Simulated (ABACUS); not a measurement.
Sb: geometry relaxation (part 5 of 5)

Sb (R-3m, 2 atoms in the cell); Kohn-Sham DFT of a periodic cell, PBE, SPMS ONCV 1.0 PBE, no spin polarisation (ABACUS 3.10.1); cutoff 1360.57 eV, 7×7×7 k-mesh, fermi-dirac of 0.05 eV. The structure derives from an entry of the Crystallography Open Database.

Geometry of the input (Å; fractional positions):
```
2.1542  1.2437  3.7580
-2.1542  1.2437  3.7580
0.0000  -2.4875  3.7580
Sb 0.7665  0.7665  0.7665
Sb 0.2335  0.2335  0.2335
```

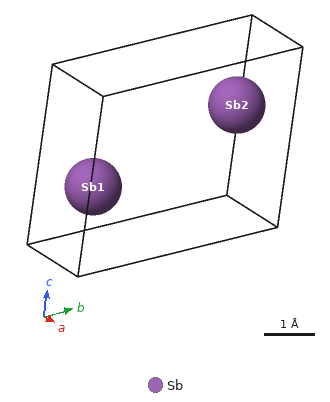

Figure 1. The geometry at step 5 of the log (ball-and-stick view of the reduced cell, seen slightly off an axis; atoms are numbered from 1 in the order of the input).

## Trajectory as extended XYZ (Å, eV, eV/Å), 10 frames, from step=0 to step=9
```
2
Lattice="2.1542 1.2437 3.7580 -2.1542 1.2437 3.7580 0.0000 -2.4875 3.7580" Properties=species:S:1:pos:R:3:forces:R:3 step=0 energy=-4687.82424 pressure_GPa=4.04
Sb    0.0000    0.0000    8.6416    0.0000   0.0000  -0.3328
Sb    0.0000    0.0000    2.6324    0.0000   0.0000   0.3328
2
Lattice="2.2429 1.2949 3.8775 -2.2429 1.2949 3.8775 0.0000 -2.5899 3.8775" Properties=species:S:1:pos:R:3:forces:R:3 step=1 energy=-4687.84599 pressure_GPa=-2.36
Sb    0.0000    0.0000    8.8992    0.0000   0.0000   0.3269
Sb    0.0000    0.0000    2.7332    0.0000   0.0000  -0.3269
2
Lattice="2.2035 1.2722 3.8243 -2.2035 1.2722 3.8243 0.0000 -2.5443 3.8243" Properties=species:S:1:pos:R:3:forces:R:3 step=2 energy=-4687.87392 pressure_GPa=0.02
Sb    0.0000    0.0000    8.7845    0.0000   0.0000   0.0745
Sb    0.0000    0.0000    2.6885    0.0000   0.0000  -0.0745
2
Lattice="2.2035 1.2722 3.8243 -2.2035 1.2722 3.8243 0.0000 -2.5443 3.8243" Properties=species:S:1:pos:R:3:forces:R:3 step=3 energy=-4687.87392 pressure_GPa=0.02
Sb    0.0000    0.0000    8.7845    0.0000   0.0000   0.0745
Sb    0.0000    0.0000    2.6885    0.0000   0.0000  -0.0745
2
Lattice="2.2060 1.2737 3.8212 -2.2060 1.2737 3.8212 0.0000 -2.5473 3.8212" Properties=species:S:1:pos:R:3:forces:R:3 step=4 energy=-4687.87441 pressure_GPa=0.01
Sb    0.0000    0.0000    8.7806    0.0000   0.0000   0.0479
Sb    0.0000    0.0000    2.6830    0.0000   0.0000  -0.0479
2
Lattice="2.2096 1.2757 3.8168 -2.2096 1.2757 3.8168 0.0000 -2.5514 3.8168" Properties=species:S:1:pos:R:3:forces:R:3 step=5 energy=-4687.87462 pressure_GPa=-0.01
Sb    0.0000    0.0000    8.7751    0.0000   0.0000   0.0104
Sb    0.0000    0.0000    2.6754    0.0000   0.0000  -0.0104
2
Lattice="2.2085 1.2751 3.8196 -2.2085 1.2751 3.8196 0.0000 -2.5502 3.8196" Properties=species:S:1:pos:R:3:forces:R:3 step=6 energy=-4687.87466 pressure_GPa=0.03
Sb    0.0000    0.0000    8.7823    0.0000   0.0000   0.0030
Sb    0.0000    0.0000    2.6764    0.0000   0.0000  -0.0030
2
Lattice="2.2075 1.2745 3.8220 -2.2075 1.2745 3.8220 0.0000 -2.5490 3.8220" Properties=species:S:1:pos:R:3:forces:R:3 step=7 energy=-4687.87469 pressure_GPa=0.07
Sb    0.0000    0.0000    8.7885    0.0000   0.0000  -0.0036
Sb    0.0000    0.0000    2.6774    0.0000   0.0000   0.0036
2
Lattice="2.2076 1.2745 3.8246 -2.2076 1.2745 3.8246 0.0000 -2.5491 3.8246" Properties=species:S:1:pos:R:3:forces:R:3 step=8 energy=-4687.87472 pressure_GPa=0.04
Sb    0.0000    0.0000    8.7948    0.0000   0.0000  -0.0020
Sb    0.0000    0.0000    2.6789    0.0000   0.0000   0.0020
2
Lattice="2.2076 1.2745 3.8291 -2.2076 1.2745 3.8291 0.0000 -2.5491 3.8291" Properties=species:S:1:pos:R:3:forces:R:3 step=9 energy=-4687.87474 pressure_GPa=0.00
Sb    0.0000    0.0000    8.8057    0.0000   0.0000   0.0008
Sb    0.0000    0.0000    2.6816    0.0000   0.0000  -0.0008
```

## Results in brief

- outcome: converged
- space group (tolerance 0.01 Å): R-3m (166)
- electrons treated: 30
- free energy: −4687.8747 eV
- Fermi energy: 9.992 eV
- pressure: 0.00 GPa
- final volume: 64.64 Å³
- largest force (length of the vector) at the end: 0.001 eV/Å
- final cell: a = 4.600 Å, b = 4.600 Å, c = 4.600 Å, α = 57.36°, β = 57.36°, γ = 57.36°
- hardware: 4 threads of AMD EPYC (Zen 4), 16 GiB of memory available, shared host
- wall time: 36 s (CPU time 2.4 min)
- peak memory: 0.44 GiB

## Remarks

Points of doubt noted for this run: home made orbitals.
